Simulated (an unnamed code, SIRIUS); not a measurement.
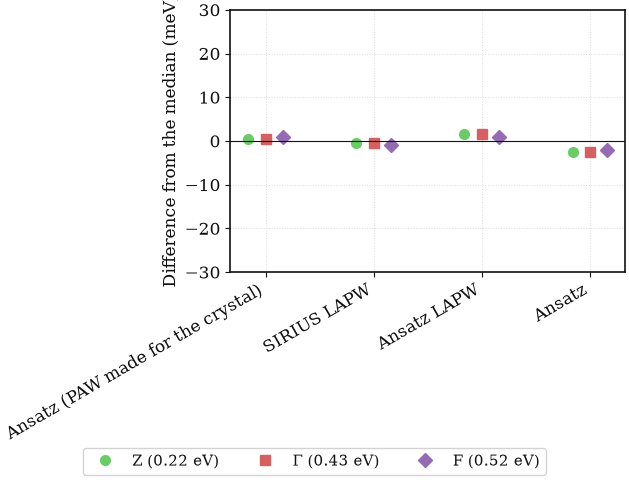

Lowest conduction level at each named k point, counted from the valence-band top at Z, for GaGeTe, space group R-3m (No. 166), 6 atoms in the primitive cell; a = 4.072 Å, c = 36.015 Å (hexagonal axes). Four runs by two programs used PBEsol (no spin polarisation, no spin-orbit coupling) on the same cell and 8×8×8 k mesh. The plot shows each result less the median of the plane-wave and all-electron runs, which the legend gives. In reduced coordinates of the cell that was run, Z is (0.5, 0.5, 0.5) and F is (0.5, 0.5, 0).

How well do the programs agree?

Answer. The plane-wave and all-electron programs (unnamed code, the unnamed code (PAW made for the crystal), SIRIUS LAPW and unnamed-code LAPW) agree within 5 meV at these points.

```csv
program,kind,valence electrons,Z (eV),Γ (eV),F (eV)
unnamed code (PAW made for the crystal),all-electron,–,0.222,0.428,0.519
SIRIUS LAPW,all-electron,–,0.221,0.427,0.517
unnamed-code LAPW,all-electron,–,0.223,0.429,0.519
unnamed code,plane waves,86,0.219,0.425,0.516
```

Settings. PAW data sets made for the crystal, fixed occupations (unnamed code). all-electron FP-LAPW, Fermi-Dirac smearing of 0.05 eV (SIRIUS 7.12.0). all-electron LAPW, Fermi-Dirac smearing of 0.05 eV (unnamed code). Unnamed-code PAW, 420 eV cutoff, Fermi-Dirac smearing of 0.05 eV (unnamed code).

Spin-orbit coupling is left out, which matters for Te and Ge and can close so small a gap. LDA, GGA and most meta-GGA functionals understate gaps. The cell is a database's computed one. The unnamed code: the PAW data sets were made with another functional.

Cost (inputs of 6 atoms): PBEsol single point in the unnamed code (2 runs), 31 to 55 s each on 1 to 4 threads. The hosts were shared, so the times are rough. The unnamed code was a development build.
